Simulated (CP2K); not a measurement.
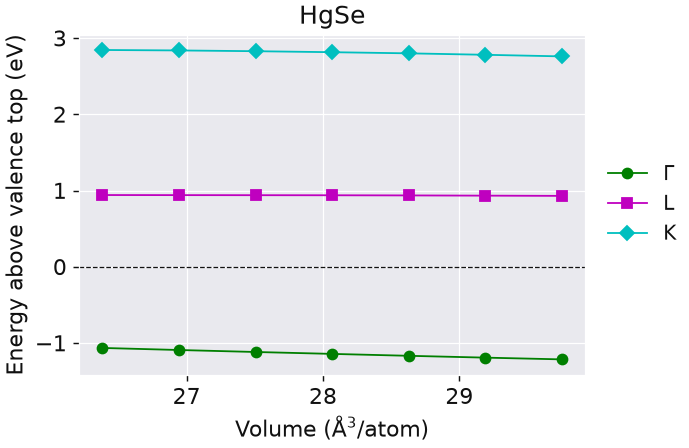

Lowest conduction level at each named k point, counted from the valence-band top at Γ. A negative value at Γ means that the s-like level, then filled, lies under the p-like triplet: the bands are inverted and there is no gap.

System: zincblende HgSe, space group F-43m, 2 atoms in the primitive cell. The cell is scaled uniformly. Level of theory: LDA, GTH_POTENTIALS Hg GTH-PADE-q12, Se GTH-PADE-q6; TZVP-MOLOPT-PBE-GTH basis, no spin polarisation, no spin-orbit coupling, 8×8×8 k mesh, Fermi-Dirac smearing of 0.1 eV; code CP2K 2026.2.

How does each level move from 26.38 Å³/atom to 29.75 Å³/atom?

Answer. Γ falls by 0.15 eV, L stays within 0.01 eV and K falls by 0.08 eV.

Which of these conduction levels is lowest, and does that change?

Answer. The lowest is the one at Γ, over the whole range.

What are the deformation potentials dE/d ln V?

Answer. Straight lines against ln V have slopes of −1.2 eV at Γ, −0.1 eV at L and −0.7 eV at K.

The values:
| volume | Γ (eV) | L (eV) | K (eV) |
| --- | --- | --- | --- |
| 26.38 Å³/atom | −1.06 | 0.94 | 2.85 |
| 26.94 Å³/atom | −1.09 | 0.94 | 2.84 |
| 27.51 Å³/atom | −1.12 | 0.94 | 2.83 |
| 28.07 Å³/atom | −1.14 | 0.94 | 2.82 |
| 28.63 Å³/atom | −1.17 | 0.94 | 2.80 |
| 29.19 Å³/atom | −1.19 | 0.93 | 2.78 |
| 29.75 Å³/atom | −1.21 | 0.93 | 2.76 |

The basis of atomic orbitals isn't converged, which shifts gaps and empty levels. Spin-orbit coupling is left out, which matters for Hg and Se. X is left out: the lowest level there has a kink along the series, as when two levels cross.

Time and hardware: 7 timed runs behind this (LDA single point; inputs of 2 atoms) took 16 to 22 s of wall time each (median 17 s), on 2 threads of Arm Neoverse V1. Launch command: `OMP_NUM_THREADS=2 cp2k.psmp -i hgse_eos.inp -o hgse_eos.out`. The hosts were shared, so the times are rough.
